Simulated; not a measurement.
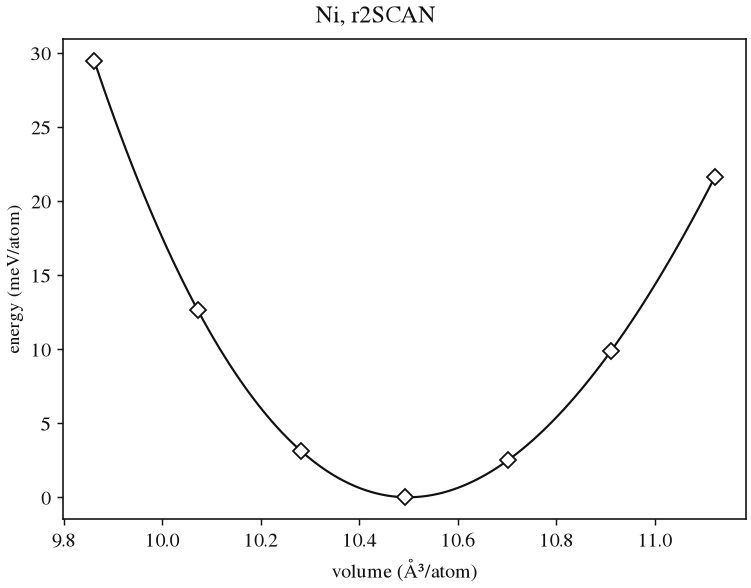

The picture above shows the energy against volume for Ni, space group Fm-3m (No. 225).

The given structure:
```yaml
crystal:
  lattice:
    - [0.00000, 1.73757, 1.73757]
    - [1.73757, 0.00000, 1.73757]
    - [1.73757, 1.73757, 0.00000]
  atoms:
    - { symbol: Ni, position: [0.00000, 0.00000, 0.00000] }
```

How it was computed, with an electronic-structure code: plane-wave DFT, collinear spins; energies at scaled volumes of the given cell, shape and fractions fixed, counted from the fit's minimum, third-order Birch-Murnaghan fit. Level: r2SCAN, collinear spin.

- k mesh: 13×13×13
- occupations: Fermi–Dirac
- smearing width: 0.05 eV
- potentials: built-in PAW
- wave cutoff: 500 eV
- density cutoff: 2000 eV

This calculation gives: equilibrium volume 10.50 Å³/atom and bulk modulus 213 GPa.

Now the level changes from r2SCAN to PBE. The second calculation uses wave cutoff 420.0 eV. What happens?

The equilibrium volume rises from 10.50 to 10.89 Å³/atom (+3.7 %) and the bulk modulus falls from 213 to 200 GPa (−6.1 %).

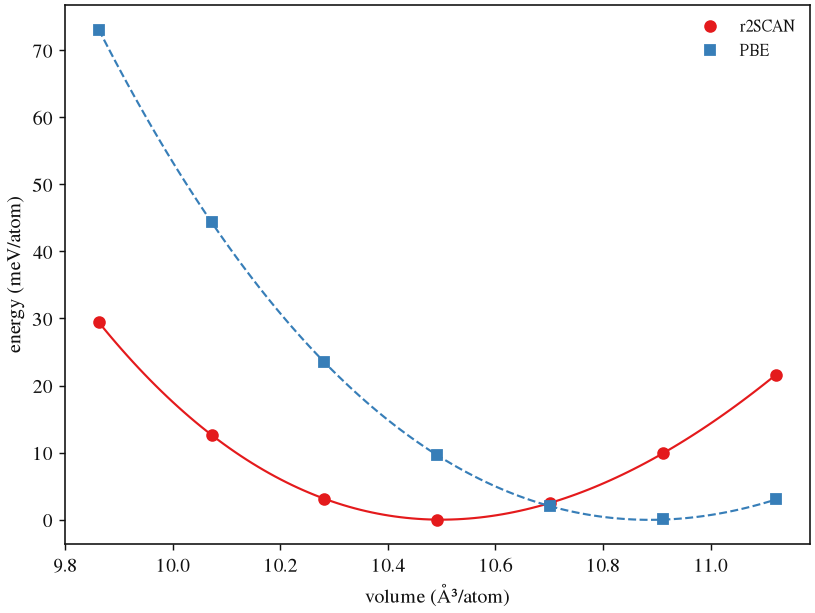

The two results together.

For r2SCAN, limits of the calculation: state may lie high.

V0 and the bulk modulus come from third-order Birch–Murnaghan fits.

Wall time of the runs: PBE single point (7 runs), 1.4 to 2.1 s each; r2SCAN single point (7 runs), 3.9 to 4.7 s each; PBE equation of state, 12 s; r2SCAN equation of state, 30 s. They ran on 2 threads of Arm Neoverse V2. The times give a sense of scale, and aren't a controlled comparison. The hosts were shared, and the program was a development build.
